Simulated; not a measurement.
**Single-point calculation, with input and output: Si**

The run: single-point calculation of Si (48 atoms in the cell). Method and program: DFT PBE, scalar-relativistic, plane waves, PAW, no spin polarisation.

The structure derives from a Materials Project entry. It belongs to a series of runs on one base structure; here: the perfect crystal in a cell of 48 atoms.

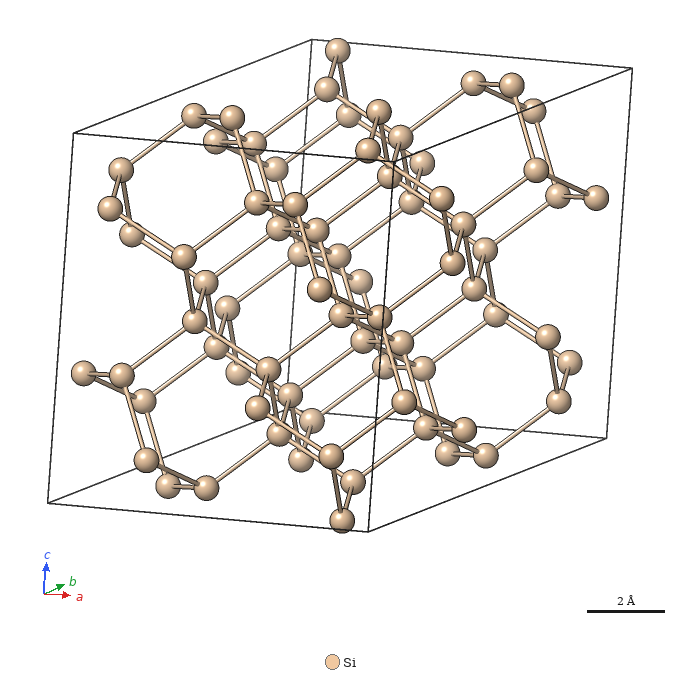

Fig. 1: The structure (ball-and-stick view of the cell of the calculation, seen at an oblique angle).

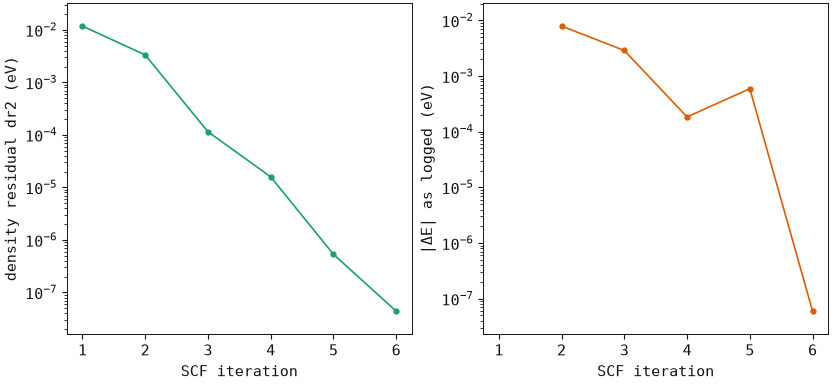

Fig. 2: Convergence of the self-consistent field: density residual dr2 and size of the energy change against the SCF iteration. The residual falls at every step.

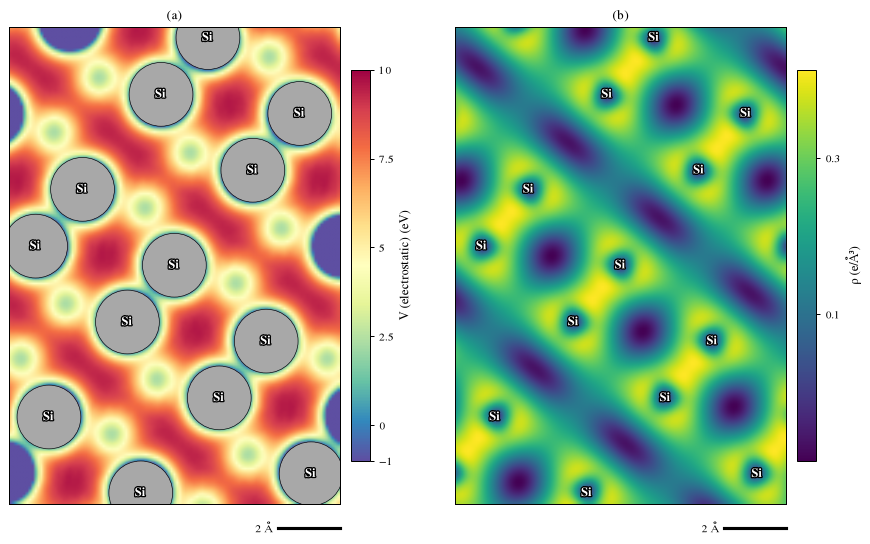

Fig. 3: (a) electrostatic potential energy of an electron; (b) valence charge density (pseudo) on the (11̄0) plane of the calculation cell. Grey discs, where drawn, cover atomic cores. The section cuts through Si sites. Si–Si (2.38 Å): ρ at the midpoint is about 0.55 e/Å³, a local maximum along the line. Away from the nuclei the density in this plane falls to 0.04 e/Å³ at its lowest. Outside the cores the potential energy rises away from the atoms and is highest about 2.3 Å from the nearest atoms; outside the discs it spans about 10 eV, and its zero is arbitrary. The plotted fields are those of the smooth pseudo-waves, so they aren't physical inside the PAW spheres.

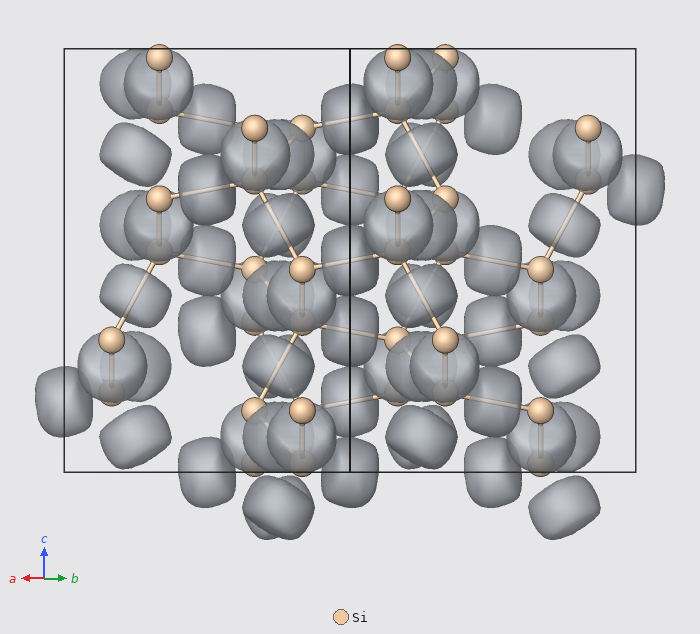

Fig. 4: Isosurface of the electron localisation function at 0.7 (grey), seen along [110]. Core shells and regions of very low density are left out. Sticks mark near contacts. The outline is the calculation cell. The ELF exceeds this value in 96 regions between bonded Si–Si atoms (shared pairs), counted in one cell of 48 atoms. Profiles from the grid: Si–Si (2.36 Å): the ELF peaks at about 0.95 between the atoms, which marks a shared electron pair.

The input and output of the run follow.

**The input**
```yaml
crystal:
  lattice:
    - [7.7025612697, 1.0e-10, -6.3650227274]
    - [-3.8512806348, -6.6706137338, -6.3650227274]
    - [-3.8512806349, 6.6706137337, -6.3650227274]
  atoms:
    - { symbol: Si, position: [0.1456896866, 0.4790230199, 0.3123563532] }
    - { symbol: Si, position: [0.3123563532, 0.6456896866, 0.9790230199] }
    - { symbol: Si, position: [0.9790230199, 0.3123563532, 0.6456896866] }
    - { symbol: Si, position: [0.8123563532, 0.6456896866, 0.4790230199] }
    - { symbol: Si, position: [0.4790230199, 0.3123563532, 0.1456896866] }
    - { symbol: Si, position: [0.6456896866, 0.4790230199, 0.8123563532] }
    - { symbol: Si, position: [0.3123563532, 0.1456896866, 0.4790230199] }
    - { symbol: Si, position: [0.9790230199, 0.8123563532, 0.1456896866] }
    - { symbol: Si, position: [0.1456896866, 0.9790230199, 0.8123563532] }
    - { symbol: Si, position: [0.6456896866, 0.9790230199, 0.3123563532] }
    - { symbol: Si, position: [0.8123563532, 0.1456896866, 0.9790230199] }
    - { symbol: Si, position: [0.4790230199, 0.8123563532, 0.6456896866] }
    - { symbol: Si, position: [0.1456896866, 0.3123563532, 0.9790230199] }
    - { symbol: Si, position: [0.3123563532, 0.4790230199, 0.6456896866] }
    - { symbol: Si, position: [0.9790230199, 0.1456896866, 0.3123563532] }
    - { symbol: Si, position: [0.8123563532, 0.4790230199, 0.1456896866] }
    - { symbol: Si, position: [0.4790230199, 0.1456896866, 0.8123563532] }
    - { symbol: Si, position: [0.6456896866, 0.3123563532, 0.4790230199] }
    - { symbol: Si, position: [0.3123563532, 0.9790230199, 0.1456896866] }
    - { symbol: Si, position: [0.9790230199, 0.6456896866, 0.8123563532] }
    - { symbol: Si, position: [0.1456896866, 0.8123563532, 0.4790230199] }
    - { symbol: Si, position: [0.6456896866, 0.8123563532, 0.9790230199] }
    - { symbol: Si, position: [0.8123563532, 0.9790230199, 0.6456896866] }
    - { symbol: Si, position: [0.4790230199, 0.6456896866, 0.3123563532] }
    - { symbol: Si, position: [0.0209769801, 0.3543103134, 0.1876436468] }
    - { symbol: Si, position: [0.1876436468, 0.5209769801, 0.8543103134] }
    - { symbol: Si, position: [0.8543103134, 0.1876436468, 0.5209769801] }
    - { symbol: Si, position: [0.6876436468, 0.5209769801, 0.3543103134] }
    - { symbol: Si, position: [0.3543103134, 0.1876436468, 0.0209769801] }
    - { symbol: Si, position: [0.5209769801, 0.3543103134, 0.6876436468] }
    - { symbol: Si, position: [0.1876436468, 0.0209769801, 0.3543103134] }
    - { symbol: Si, position: [0.8543103134, 0.6876436468, 0.0209769801] }
    - { symbol: Si, position: [0.0209769801, 0.8543103134, 0.6876436468] }
    - { symbol: Si, position: [0.5209769801, 0.8543103134, 0.1876436468] }
    - { symbol: Si, position: [0.6876436468, 0.0209769801, 0.8543103134] }
    - { symbol: Si, position: [0.3543103134, 0.6876436468, 0.5209769801] }
    - { symbol: Si, position: [0.0209769801, 0.1876436468, 0.8543103134] }
    - { symbol: Si, position: [0.1876436468, 0.3543103134, 0.5209769801] }
    - { symbol: Si, position: [0.8543103134, 0.0209769801, 0.1876436468] }
    - { symbol: Si, position: [0.6876436468, 0.3543103134, 0.0209769801] }
    - { symbol: Si, position: [0.3543103134, 0.0209769801, 0.6876436468] }
    - { symbol: Si, position: [0.5209769801, 0.1876436468, 0.3543103134] }
    - { symbol: Si, position: [0.1876436468, 0.8543103134, 0.0209769801] }
    - { symbol: Si, position: [0.8543103134, 0.5209769801, 0.6876436468] }
    - { symbol: Si, position: [0.0209769801, 0.6876436468, 0.3543103134] }
    - { symbol: Si, position: [0.5209769801, 0.6876436468, 0.8543103134] }
    - { symbol: Si, position: [0.6876436468, 0.8543103134, 0.5209769801] }
    - { symbol: Si, position: [0.3543103134, 0.5209769801, 0.1876436468] }
basis:
  ecutwfc: 420
  xc_grid: 2
kpoints:
  mp_grid: { grid: [2, 2, 2], shift: [0.5, 0.5, 0.5] }
hamiltonian:
  xc: pbe
scf:
  occupations: { method: gaussian, width: 0.02 }
output:
  forces: true
  stress: true
  eigenvalues: true
  write_density: true
  write_potential: true
  elf: true
  volumetric_format: npy
```

Launched with:
```bash
dft run input.yaml --threads 4 --pin off --max-ram 6144MiB --backend cpu --events-out ev --progress --plain --runs-dir out
```

**Output**
```
Engine: dft, aarch64-unknown-linux-gnu
Pseudopotentials: kind: paw
Pseudopotential: Si, paw, valence charge 4, recommended cutoff 420 eV (normal), Si.paw
Functional definition: PBE
  parameter kappa = 0.804
  parameter beta = 0.06672455060314922
  exchange = pbe_x(kappa = kappa, mu = beta*pi^2/3)
  correlation = pbe_c(beta = beta)
Crystal: 48 atoms, lattice volume = 981.120 Å³
Basis set: ecut = 420 eV, 19113 PW (Γ), exchange–correlation on 144×144×144 points (8 copies of the dense FFT grid, shifted against one another)
Bands: 144, of which v1, the nominal top of the filled ones, is band 96 counted from 1 (95 counted from 0)
Symmetry: 144 space group operations
Space group: P63/mmc (ITA 194), of the structure as read, at distance tolerance 9.9e-5 Å
k-points: 2 of 8
Non-local potential: Si, projectors of the file, l = 0: 2, l = 1: 2, l = 2: 2
PAW form: soft (Blöchl's): semilocal exchange-correlation on the pseudo side does not see the compensation charge
PAW one-centre angular grid: Si, 110 points (default); XC on 64 Gauss nodes
Initial density: superposition of atomic densities (neutral atoms: chi_scale 0, normalization atom), corrected by the library's trained network
Initial wavefunctions: pseudopotential atomic-orbital guess
Functional: x = pbe(κ = 0.804, μ = 0.2195149727645171), c = pbe(β = 0.06672455060314922)
SCF iter   1: F=—  HF=-30518.288571 eV  |F-HF|=—  |Δ(HF+E_count)|=         —  Δρ=1.16e-3  dr2=1.18e-2  ethr=1.77e-3  ⟨swp⟩=6.0  Hψ=1320  notcnv=0  defer=27
preconditioner: auto → Resta (q_TF=auto, 2.079 Å⁻¹)  ε∞=5.5  [insulator: Δε(μ)=0.983 eV  Ē_g=7.765 eV  σ=0.020 eV  W_gap=1.00  n_scr=154 (ndim 8)  ℏωp=16.4 eV  f_vac=0.000  D(μ)=0.00/eV (n_scr^D=0)  ε∞_Penn≈5.5]
SCF iter   2: F=—  HF=-30518.296458 eV  |F-HF|=—  |Δ(HF+E_count)|=   7.89e-3  Δρ=6.05e-4  dr2=3.34e-3  ethr=6.12e-6  ⟨swp⟩=2.5  Hψ=485  notcnv=0  defer=72
SCF iter   3: F=—  HF=-30518.299335 eV  |F-HF|=—  |Δ(HF+E_count)|=   2.88e-3  Δρ=1.12e-4  dr2=1.15e-4  ethr=1.74e-6  ⟨swp⟩=2.0  Hψ=412  notcnv=0  defer=72
SCF iter   4: F=—  HF=-30518.299519 eV  |F-HF|=—  |Δ(HF+E_count)|=   1.84e-4  Δρ=3.90e-5  dr2=1.59e-5  ethr=5.97e-8  ⟨swp⟩=2.0  Hψ=385  notcnv=0  defer=72
SCF iter   5: F=—  HF=-30518.300113 eV  |F-HF|=—  |Δ(HF+E_count)|=   5.93e-4  Δρ=7.43e-6  dr2=5.33e-7  ethr=8.30e-9  ⟨swp⟩=2.0  Hψ=391  notcnv=0  defer=72
SCF iter   6: F=-30518.300113 eV  HF=-30518.300113 eV  |F-HF|=8.26e-9  |Δ(HF+E_count)|=   5.96e-8  Δρ=1.92e-6  dr2=4.39e-8  ethr=5.21e-11  ⟨swp⟩=18.5  Hψ=2388  notcnv=0
SCF 1 converged in 6 iterations: F = -30518.300113 eV  dr2 = 4.39e-8
  greatest PAW one-centre occupation: 0.632 electrons in one spin orbital (limit 2), on the Si atom at site 23 (counted from 0), in its partial waves of l = 0
SCF converged after 6 iterations
Free energy (F): -30518.300113 eV
Harris-Foulkes:  -30518.300113 eV  (|F-HF|=8.26e-9)
Internal energy: -30518.300113 eV  (E = F + TS)
E sigma→0 (E₀):  -30518.300113 eV
Fermi energy:    6.417864 eV
--- Per-component energies (eV) ---
  E_band       = 194.046890
  E_kinetic    = 1924.423616
  E_local      = -1359.561992  (includes V_loc(G=0)·N_el)
  E_nonlocal   = 1241.439344
  E_hartree    = 371.052461
  E_xc         = -2643.120723
  E_vxc        = -2236.035320  (∫ρ·V_xc dr)
  E_paw        = -24612.864222  (= ΣΔE_a)
  E_vpaw       = -118.317628  (= ΣTr[D̂ρ^β])
  E_aug_tail   = 0.000296  (compensation charges beyond the density's cutoff)
  E_ewald      = -5439.668893
  E_smearing   = -0.000000  (= −TS)
  E_closure    = -0.000000  (closes the sum)
  Σ components = -30518.300113   (vs F -30518.300113, Δ=0.00e0)
--- Forces (eV/Å), atoms counted from 1 ---
  atom   1  Si     0.00000000    -0.00000000     0.00237005
  atom   2  Si     0.00000000    -0.00000000     0.00237005
  atom   3  Si     0.00000000     0.00000000     0.00237005
  atom   4  Si    -0.00000000     0.00000000     0.00237005
  atom   5  Si    -0.00000000     0.00000000     0.00237005
  atom   6  Si    -0.00000000     0.00000000     0.00237005
  atom   7  Si     0.00000000    -0.00000000     0.00237005
  atom   8  Si    -0.00000000     0.00000000     0.00237005
  atom   9  Si     0.00000000    -0.00000000     0.00237005
  atom  10  Si    -0.00000000     0.00000000     0.00237005
  atom  11  Si    -0.00000000     0.00000000     0.00237005
  atom  12  Si    -0.00000000     0.00000000     0.00237005
  atom  13  Si     0.00000000     0.00000000     0.00237005
  atom  14  Si     0.00000000     0.00000000     0.00237005
  atom  15  Si     0.00000000     0.00000000     0.00237005
  atom  16  Si     0.00000000     0.00000000     0.00237005
  atom  17  Si     0.00000000     0.00000000     0.00237005
  atom  18  Si     0.00000000     0.00000000     0.00237005
  atom  19  Si     0.00000000     0.00000000     0.00237005
  atom  20  Si     0.00000000     0.00000000     0.00237005
  atom  21  Si     0.00000000     0.00000000     0.00237005
  atom  22  Si     0.00000000     0.00000000     0.00237005
  atom  23  Si     0.00000000     0.00000000     0.00237005
  atom  24  Si     0.00000000     0.00000000     0.00237005
  atom  25  Si    -0.00000000    -0.00000000    -0.00237005
  atom  26  Si    -0.00000000    -0.00000000    -0.00237005
  atom  27  Si    -0.00000000    -0.00000000    -0.00237005
  atom  28  Si    -0.00000000    -0.00000000    -0.00237005
  atom  29  Si    -0.00000000    -0.00000000    -0.00237005
  atom  30  Si    -0.00000000    -0.00000000    -0.00237005
  atom  31  Si    -0.00000000    -0.00000000    -0.00237005
  atom  32  Si    -0.00000000    -0.00000000    -0.00237005
  atom  33  Si    -0.00000000    -0.00000000    -0.00237005
  atom  34  Si     0.00000000     0.00000000    -0.00237005
  atom  35  Si    -0.00000000    -0.00000000    -0.00237005
  atom  36  Si    -0.00000000    -0.00000000    -0.00237005
  atom  37  Si    -0.00000000    -0.00000000    -0.00237005
  atom  38  Si     0.00000000    -0.00000000    -0.00237005
  atom  39  Si    -0.00000000     0.00000000    -0.00237005
  atom  40  Si     0.00000000     0.00000000    -0.00237005
  atom  41  Si     0.00000000    -0.00000000    -0.00237005
  atom  42  Si     0.00000000    -0.00000000    -0.00237005
  atom  43  Si     0.00000000    -0.00000000    -0.00237005
  atom  44  Si     0.00000000    -0.00000000    -0.00237005
  atom  45  Si     0.00000000    -0.00000000    -0.00237005
  atom  46  Si     0.00000000     0.00000000    -0.00237005
  atom  47  Si    -0.00000000     0.00000000    -0.00237005
  atom  48  Si     0.00000000     0.00000000    -0.00237005
  max |Σ_I F_I| component: 4.34e-17 eV/Å
--- Stress (GPa, compression-positive) ---
       -0.007589       0.000000      -0.000000
        0.000000      -0.007589       0.000000
        0.000000      -0.000000       0.069991
  P = ⅓ Tr σ = 0.0183 GPa (0.183 kbar)
--- Band table (eV) ---
  k-point 0: bands = ["-5.6212", "-4.8651", "-4.8651", "-4.8651", "-4.3505", "-4.3505", "-4.3505", "-4.1807", "-3.8585", "-3.8585", "-3.8585", "-3.4913", "-3.4913", "-3.4913", "-2.7176", "-2.7176", "-2.7176", "-2.7002", "-2.7002", "-2.4592", "-2.4592", "-2.3431", "-2.3431", "-2.3431", "-1.3670", "-1.3670", "-1.3670", "-1.0449", "-1.0449", "-0.6510", "-0.6510", "-0.6510", "-0.3518", "-0.3518", "-0.1703", "-0.1703", "-0.1703", "0.1098", "0.7106", "0.7106", "0.7106", "1.1933", "1.4087", "1.4087", "1.4087", "1.6617", "1.8689", "1.8689", "1.8689", "2.0917", "2.4417", "2.4417", "2.4417", "2.6191", "2.6191", "2.6191", "2.8435", "2.8435", "2.9349", "2.9826", "2.9826", "2.9826", "3.0437", "3.0437", "3.0437", "3.4185", "3.4185", "3.4185", "3.4481", "3.4481", "3.4481", "3.8621", "3.8621", "3.8621", "3.9498", "3.9498", "3.9498", "4.0685", "4.0685", "4.0685", "4.1694", "4.1694", "4.3388", "4.4963", "4.4963", "4.4963", "4.6326", "4.6326", "4.6326", "4.8134", "4.8134", "4.8134", "4.9185", "4.9185", "5.9255", "5.9255", "6.9104", "6.9104", "6.9104", "7.2578", "7.4167", "7.4167", "7.4167", "7.4492", "8.0032", "8.0032", "8.3786", "8.3786", "8.3786", "8.5219", "8.5219", "8.5219", "8.5817", "8.5817", "8.6797", "8.6797", "8.6797", "8.6967", "8.6967", "8.6967", "8.7718", "9.1727", "9.1727", "9.1727", "9.1853", "9.4182", "9.4182", "9.4182", "9.4981", "9.4981", "9.4981", "9.6996", "9.6996", "9.6996", "9.7178", "9.7178", "9.7178", "9.7381", "9.7381", "9.7381", "9.9993", "9.9993", "10.1192", "10.1192"]
  k-point 1: bands = ["-5.5593", "-5.0379", "-4.9191", "-4.9191", "-4.5409", "-4.2301", "-4.2301", "-3.7298", "-3.7298", "-3.6434", "-3.6434", "-3.4838", "-3.4838", "-3.4231", "-3.4071", "-3.2533", "-3.2533", "-2.9640", "-2.5895", "-2.3378", "-2.3378", "-2.1744", "-2.0921", "-2.0921", "-1.2538", "-1.2538", "-1.1053", "-1.1042", "-1.0212", "-1.0212", "-0.7143", "-0.6296", "-0.3475", "-0.3475", "0.1106", "0.1106", "0.1874", "0.1874", "0.2177", "0.4389", "0.4389", "1.2422", "1.2422", "1.3790", "1.5832", "1.5832", "1.6947", "1.9250", "1.9250", "2.2504", "2.2504", "2.3991", "2.4787", "2.4787", "2.4839", "2.6402", "2.6402", "2.6675", "2.8496", "3.0059", "3.0059", "3.0653", "3.0653", "3.1414", "3.1414", "3.2994", "3.3365", "3.5472", "3.5472", "3.7036", "3.7575", "3.7575", "3.8006", "3.8401", "4.0002", "4.0002", "4.0308", "4.0308", "4.2383", "4.2383", "4.2409", "4.2433", "4.2433", "4.3068", "4.3827", "4.5849", "4.5849", "4.6641", "4.6726", "4.7816", "4.7816", "5.0443", "5.0603", "5.0603", "5.5533", "5.7487", "7.1792", "7.1792", "7.4005", "7.4005", "7.4314", "7.4314", "7.5398", "7.8766", "8.0427", "8.0427", "8.1053", "8.1736", "8.2182", "8.3363", "8.3363", "8.4161", "8.4161", "8.4240", "8.4240", "8.5728", "8.6494", "8.6636", "8.6636", "8.6738", "8.6738", "8.7372", "8.7372", "8.7472", "8.9853", "9.0675", "9.0845", "9.1545", "9.1545", "9.2326", "9.2326", "9.3333", "9.3950", "9.4879", "9.5509", "9.5509", "9.9411", "9.9950", "9.9950", "10.0897", "10.1237", "10.1564", "10.1564", "10.2744"]
```

**Results in brief**

- outcome: converged
- space group (tolerance 0.01 Å): P6₃/mmc (194)
- electrons treated: 192
- free energy: −30518.3001 eV
- Fermi energy: 6.418 eV
- gap on the k-point mesh: 0.98 eV
- pressure: 0.02 GPa
- largest force (length of the vector): 0.002 eV/Å
- hardware: 4 threads of Arm Neoverse V1, 24 GiB of memory available, shared host
- wall time: 7.5 s (CPU time 29 s)
- peak memory: 1.9 GiB
